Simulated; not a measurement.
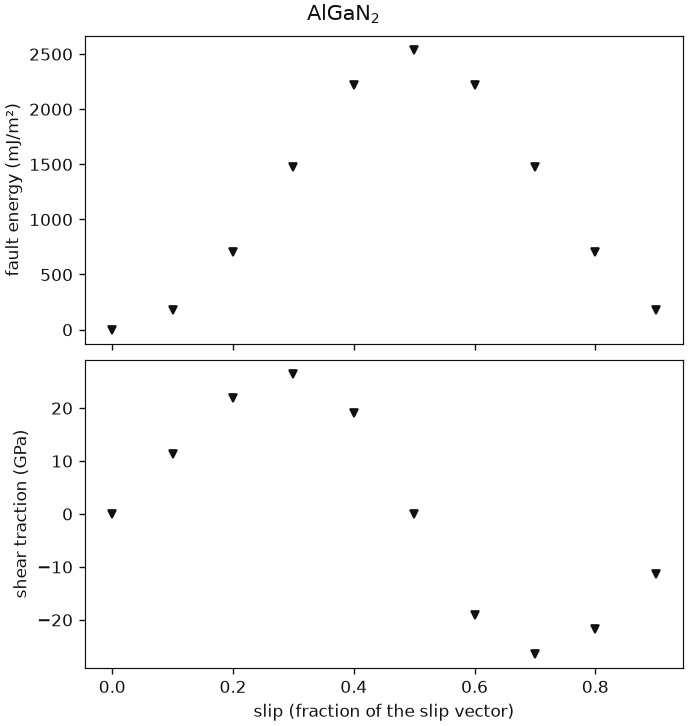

Plotted: fault energy and shear traction against slip for AlGaN₂, space group P3m1 (No. 156).

Starting cell:
```yaml
crystal:
  lattice:
    - [-3.11940, 0.00000, 0.00000]
    - [-1.55970, -2.70148, 0.00000]
    - [0.00000, 0.00000, 10.10419]
  atoms:
    - { symbol: Al, position: [0.00000, 0.00000, 0.34726] }
    - { symbol: Al, position: [0.00000, 0.00000, 0.84726] }
    - { symbol: Ga, position: [0.66667, 0.66667, 0.09610] }
    - { symbol: Ga, position: [0.66667, 0.66667, 0.59610] }
    - { symbol: N, position: [0.66667, 0.66667, 0.90392] }
    - { symbol: N, position: [0.66667, 0.66667, 0.40392] }
    - { symbol: N, position: [0.00000, 0.00000, 0.16092] }
    - { symbol: N, position: [0.00000, 0.00000, 0.66092] }
```

Calculation: rigid slide of a crystal across a plane by tilting cell vector c, one fault a cell, unrelaxed, by plane-wave density functional theory with PAW datasets, free energies less that of the undisturbed cell; scalar-relativistic. Level: LDA, no spin polarisation.

- wave cutoff: 420 eV
- k mesh: 8×8×3
- occupations: Gaussian
- smearing width: 0.05 eV
- k shift: (0, 0, 0) (mesh steps)
- start: relaxed
- height of the cut: 0 (fraction of cell vector c)
- slip vector: (1, 0) (multiples of cell vectors a and b)

The points at slip 0.6, 0.7, 0.8 and 0.9 follow from computed ones by symmetry.

> How high is the barrier to slip, and is there a metastable fault?

The highest fault energy among the points, a lower bound to the barrier to rigid slip along this vector, is 2540 mJ/m² at slip 0.5; no local minimum, hence no metastable fault, shows among the points.

> What does the shear traction do across the range?

It goes from 0.00 GPa at slip 0.0 to −11.31 GPa at 0.9, not monotonically, with a high of 26.44 GPa at 0.3 and a low of −26.44 GPa at 0.7.

> What does the calculation give for the spacing at cut?

1.94 Å.

Note: odd k mesh can miss points on the zone edge.

Cost: 6 of the runs behind this (LDA single point; inputs of 8 atoms) took 6.2 to 23 s of wall time each (median 23 s), on 2 threads of Intel Xeon at 2.5 GHz (Skylake/Cascade Lake). Launch command: `dft run input.yaml --threads 2 --pin off --max-ram 5120MiB --backend cpu --events-out ev --progress --plain --runs-dir out`. The hosts were shared with other jobs. The program was a development build.
